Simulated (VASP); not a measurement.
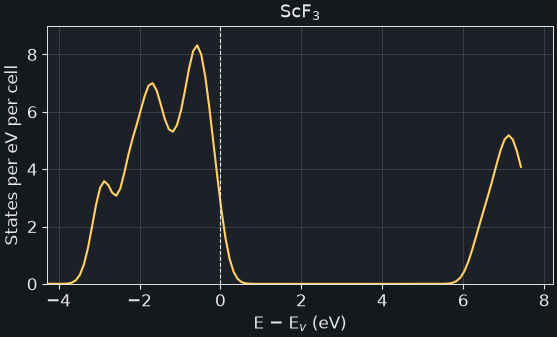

Density of states. Energies are counted from the top of the valence band. The DOS curve is built from the levels of the k mesh with Gaussians 0.55 eV wide, which also blur the band edges; ripples of that width can come from the mesh.

Structure: ScF3, space group Pm-3m, 4 atoms in the cell; cubic a = 4.026 Å.

Level of theory: PBEsol, VASP PAW PBE potentials, release 64 (Sc_sv, F), no spin polarisation, no spin-orbit coupling, 8×8×8 k mesh, 520 eV cutoff, Gaussian smearing of 0.03 eV; code VASP.

### Metal or insulator, going by the density of states?

There is a gap; over the k points computed it is 6.22 eV (indirect; the smallest direct gap on the k mesh is 6.74 eV).

The PAW data sets were made with another functional. LDA, GGA and most meta-GGA functionals understate gaps. The cell was relaxed beforehand with PBEsol.

The PBEsol band structure behind this (4 atoms in its input) took 2.6 min (wall time) on one MPI rank of Intel Xeon Platinum 8488C (Sapphire Rapids). Command: `mpirun -np 1 vasp_std > vasp.out`. The host was shared with other jobs, which can slow a run.
